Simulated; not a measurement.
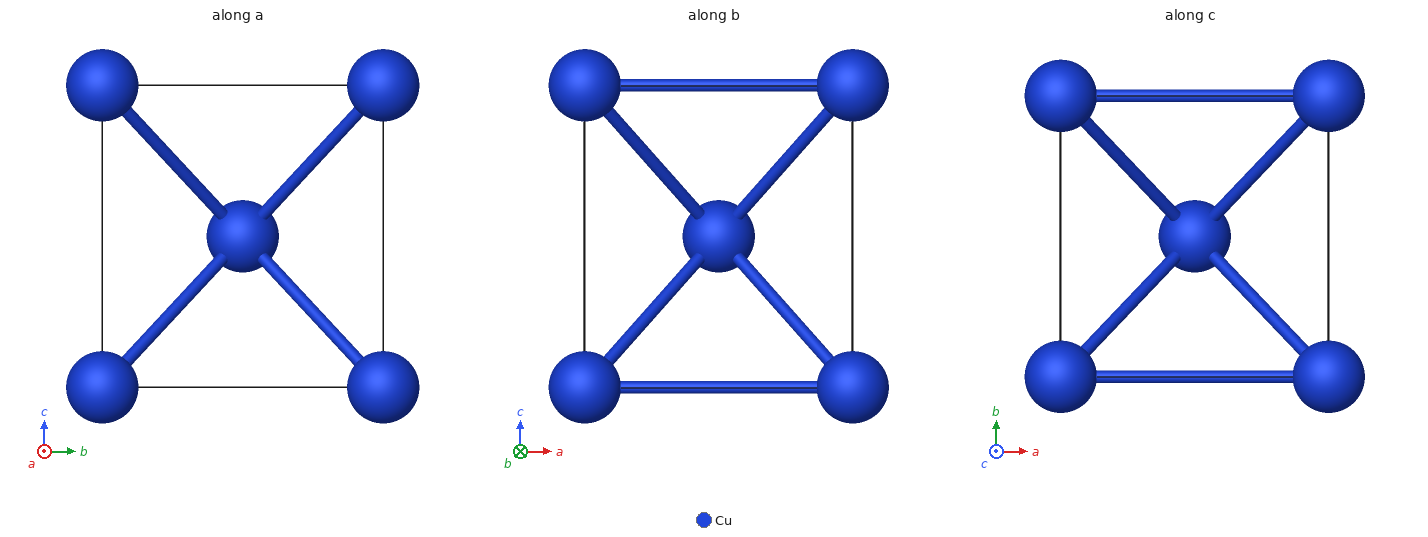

Ball-and-stick representation of a periodic structure, projected along the a axis, along the b axis and along the c axis. The wireframe shows the conventional unit cell.

Cell dimensions are a = 2.75 Å, b = 2.89 Å, c = 3.10 Å, α = 90.00°, β = 90.00°, γ = 90.00°.

The composition is Cu.

State the lattice type.

Body-centred orthorhombic.

Determine the space group.

Immm (No. 71), with Cu on 2a.

The cell started as a structure listed in the Materials Project. The cell was then strained or its atoms displaced on purpose. An electronic-structure calculation with the program was run on it.

At this level of theory the run's own cell isn't at rest (stretched, at -11 GPa), so its distances can differ from those at equilibrium, the more so the softer the solid.

Run time: the PBEsol single point behind this needed 16 s on one thread of AMD EPYC 7R43 (Zen 3), with a peak memory of 0.67 GiB. The host was shared with other jobs. The program was a development build.
